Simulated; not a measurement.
Given this structure:

```
CELL_PARAMETERS angstrom
2.67391 0.00000 0.00000
-1.33695 2.72432 0.00000
0.00000 0.00000 16.95342
ATOMIC_POSITIONS crystal
W 0.33333 0.66667 0.50000
S 0.66667 0.33333 0.40758
S 0.66667 0.33333 0.59242
```

### Summarise the structure in words.

Composition: WS₂. Content of the cell: 1 W, 2 S (Z = 1). About every W there are six S and two W (2.25 to 2.40 Å to S, 2.67 Å to W). S is coordinated by three W in a trigonal pyramidal arrangement at 2.25 to 2.40 Å. Some metal-metal contacts may not be counted. The contacts within bonding distance build WS2 layers parallel to (001).

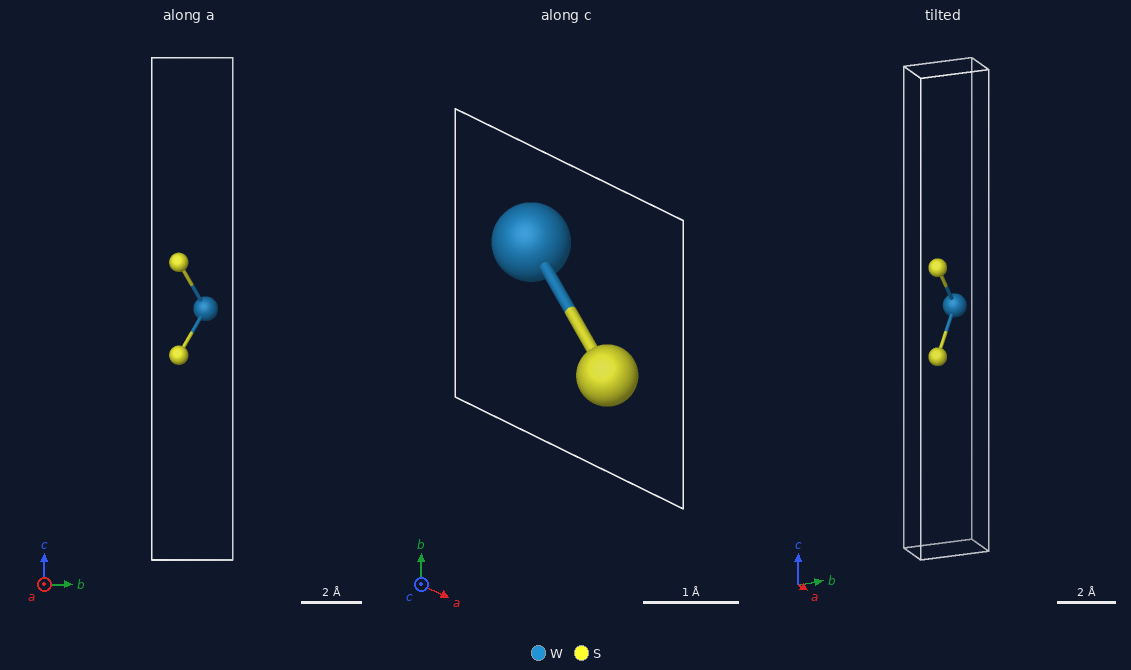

Ball-and-stick drawing of the structure, looking along the a axis, along the c axis and slightly off an axis. Atoms at the boundary of the simulation cell (the box) are drawn once for each face, edge or corner they touch.

The cell started as a structure listed in the Materials Project. The cell was then strained or its atoms displaced on purpose. A calculation with the program used it as input.

At this level of theory the cell isn't at rest (compressed, at 15 GPa and force components up to 2.3 eV/Å), so its distances can differ from those at equilibrium, the more so the softer the solid.

Cost: the PBEsol single point behind this (3 atoms in its input) took 17 s of wall time on one thread of Arm Neoverse V2, with a peak memory of 0.41 GiB. Command: `dft run input.yaml --threads 1 --pin off --max-ram 2560MiB --backend cpu --events-out ev --progress --plain --runs-dir out`. The host was shared with other jobs. The program was a development build.
